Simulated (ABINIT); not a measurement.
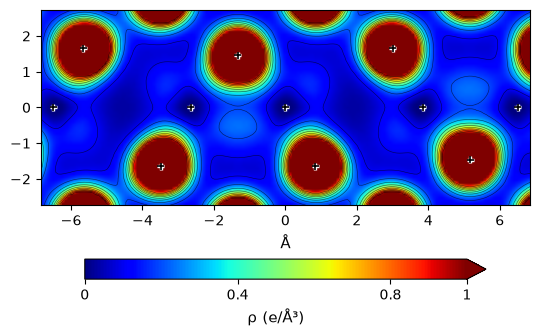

The valence charge density (pseudo) on a plane through atoms (crosses mark nuclei in the plane).

These are results of Kohn-Sham DFT of a periodic cell, r2SCAN, JTH PAW PBE v2.0 (ABINIT 10.8.3), not measurements.

Candidates:
A. Al$_{2}$O$_{3}$, a = 4.76 Å, b = 4.76 Å, c = 13.00 Å, α = 90.00°, β = 90.00°, γ = 120.00°. Space group R-3c.
B. InGaP$_{2}$, a = 4.05 Å, b = 4.05 Å, c = 19.90 Å, α = 90.00°, β = 90.00°, γ = 120.00°. Space group R3m; a cell that goes back to a database of computed crystals (as listed there, or changed since), not necessarily the ambient phase; computed pressure about −2 GPa in this cell.
C. SiO$_{2}$, a = 4.98 Å, b = 4.98 Å, c = 6.96 Å, α = 90.00°, β = 90.00°, γ = 90.00°. Space group P4₁2₁2.

> Which candidate gave the map?

Candidate A: Al$_{2}$O$_{3}$ on the (11̄0) plane of the conventional cell, which holds Al and O. Al–O (1.85 Å): the density is about 0.65 e/Å³ at the midpoint. Al–O (1.97 Å): ρ is about 0.51 e/Å³ halfway.

Run times: 3 timed runs behind this (r2SCAN band structure; inputs of 4 to 12 atoms) took 5.2 to 17 min of wall time each, on 1 to 4 threads or MPI ranks of AMD EPYC 9R45 (Zen 5) or Intel Xeon Platinum 8488C (Sapphire Rapids). The hosts were shared with other jobs.
